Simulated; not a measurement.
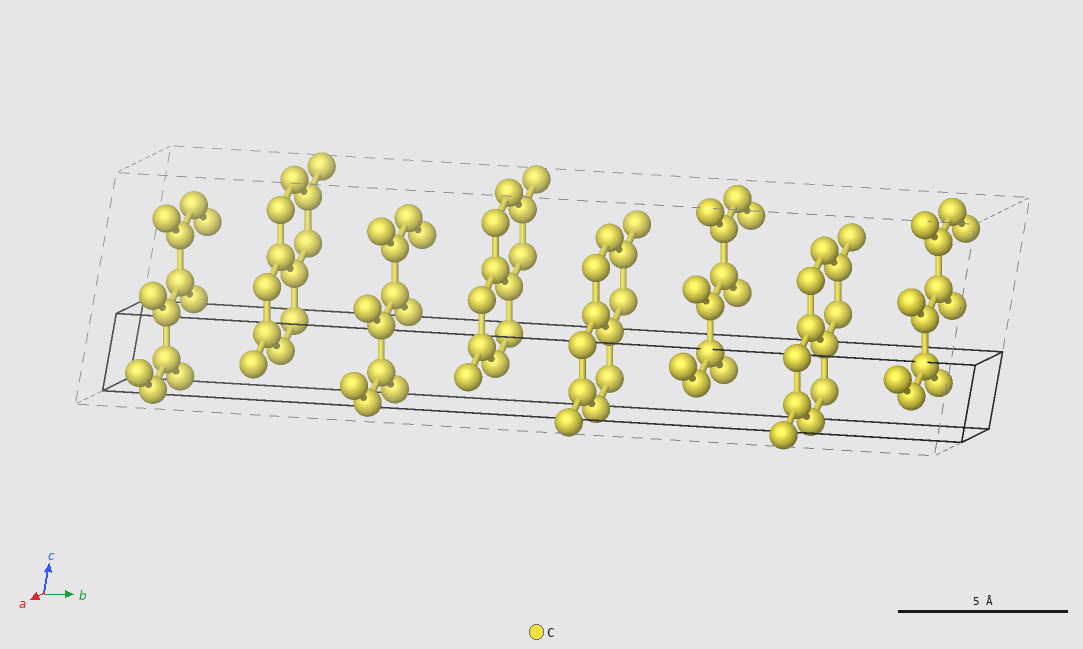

Crystal structure, ball-and-stick style, seen slightly off an axis. Shown are 2×1×3 repeats of the conventional unit cell, one of them outlined in solid lines. Cell: a = 2.445 Å, b = 26.941 Å, c = 2.445 Å, α = 90.00°, β = 119.97°, γ = 90.00°.

The element is carbon. The lattice is base-centred monoclinic and the space group C2/c (No. 15). The cell holds 16 atoms. C is coordinated by three C in a trigonal planar arrangement at about 1.4 Å. The contacts within bonding distance build C layers parallel to (010).

The initial geometry was a structure listed in the Materials Project. The cell was then strained or its atoms displaced on purpose. A calculation with the program used it as input.

The LDA single point behind this (8 atoms in its input) needed 25 s of wall time on 2 threads of Intel Xeon 6975P-C (Granite Rapids), with a peak memory of 1.4 GiB. The host was shared, and the program was a development build.
